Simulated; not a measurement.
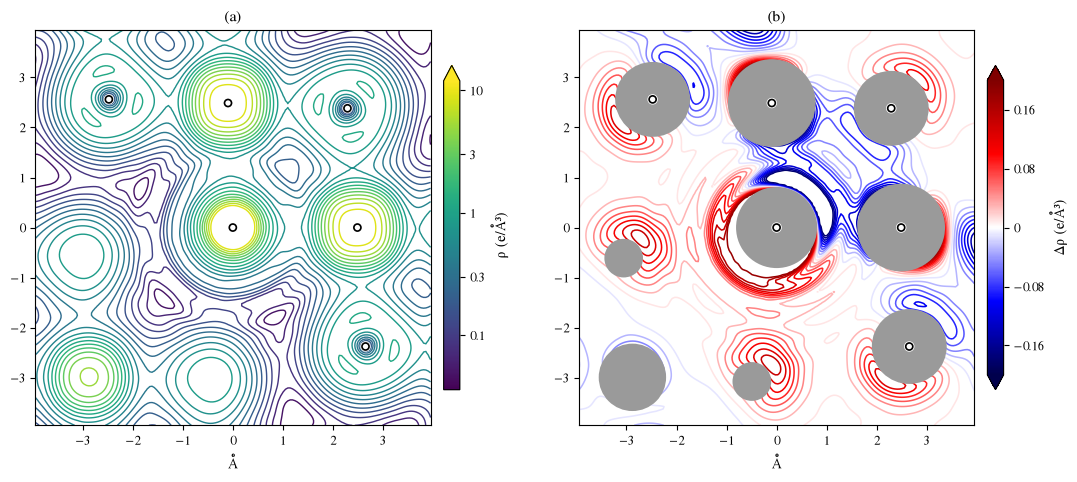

A point defect in PtS2, in a 54-site supercell (relaxed): (a) valence pseudo-density and (b) its difference from the perfect crystal, on a plane through the defect site (centre) and two of its neighbours; periodic copies of the defect may show near the edges. Circles mark nuclei; grey discs cover the cores in (b).

Host space group P-3m1; k mesh 3×3×1, Gaussian smearing of 0.05 eV; spin-polarised. The defect started at one place with small seeded moments; other sites and spin states weren't tried.

Level of theory: DFT PBE, scalar-relativistic, plane waves, PAW.

Question: Which defect is it: interstitial Li, Se on a sulfur site or a sulfur vacancy?

Answer: Se on a sulfur site: the site holds an atom whose density differs from that of its host twins. Counted by group, the number of valence electrons is unchanged (the map also holds any semicore shells that the PAW files keep).

Run times: 4.4 min (neutral defect) and 11 s (perfect supercell), on 8 threads of Arm Neoverse V1, on a shared host.
